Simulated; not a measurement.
```yaml
crystal:
  lattice:
    - [8.49490, 0.00000, 0.00000]
    - [0.00000, 4.65879, 0.00000]
    - [0.00000, 0.00000, 7.07047]
  atoms:
    - { symbol: Te, position: [0.18961, 0.75000, 0.12103] }
    - { symbol: Te, position: [0.68961, 0.75000, 0.37897] }
    - { symbol: Te, position: [0.31039, 0.25000, 0.62103] }
    - { symbol: Te, position: [0.81039, 0.25000, 0.87897] }
    - { symbol: Pb, position: [0.04114, 0.75000, 0.73032] }
    - { symbol: Pb, position: [0.54114, 0.75000, 0.76968] }
    - { symbol: Pb, position: [0.45886, 0.25000, 0.23032] }
    - { symbol: Pb, position: [0.95886, 0.25000, 0.26968] }
```

Space group Pnma; a cell that goes back to a database of computed crystals (as listed there, or changed since), not necessarily the ambient phase.

All numbers below come from DFT r2SCAN, scalar-relativistic, plane waves, PAW.

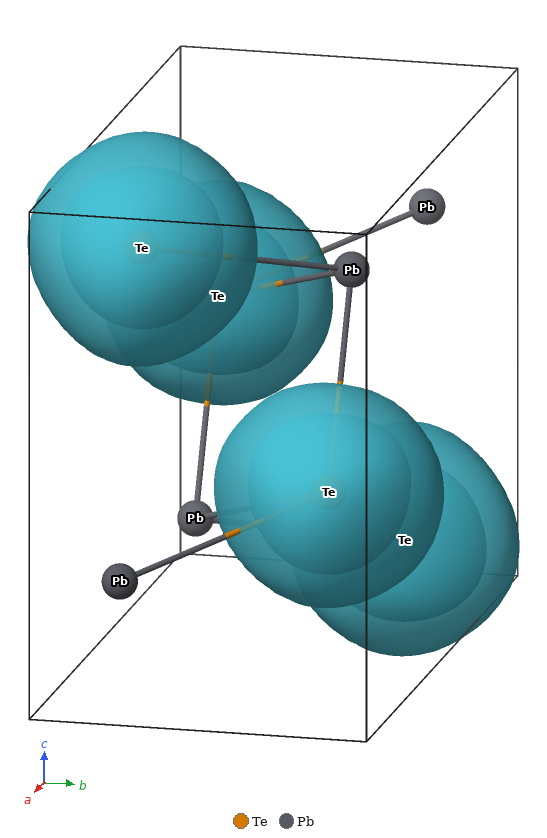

TePb. Isosurface of the ELF at 0.6 (cyan), seen slightly off an axis. Core shells and regions of very low density are left out. Sticks mark near contacts.

Core electrons are frozen (PAW), and the valence fields are smoothed inside the atomic spheres.

**Identify the bonds, lone pairs and shells in this picture.**

The ELF exceeds this value in four regions wrapped around Te (the valence shell of each), counted in one cell of 8 atoms. Any copies at cell faces, edges or corners count once.

Values along some short contacts:
Te–Pb (3.04 Å): the ELF peaks at about 0.70 in the valence shell of Te, 1.3 Å from its nucleus, and drops to about 0.30 between the two atoms. Te–Pb (3.22 Å): the ELF peaks at about 0.70 in the valence shell of Te, 1.3 Å from its nucleus, and drops to about 0.25 between the two atoms.

**Metal or insulator at this level of theory?**

It is gapped, with a Kohn–Sham gap of 1.1 eV at the computed k-points, an upper bound to the gap of this method.

Cost: the r2SCAN single point behind this (8 atoms in its input) took 4.4 min of wall time on 2 threads of Arm Neoverse V1, with a peak memory of 2.8 GiB. Launch command: `dft run input.yaml --threads 2 --pin off --max-ram 5120MiB --backend cpu --events-out ev --progress --plain --runs-dir out`. The host was shared, so the time is rough. The program was a development build.
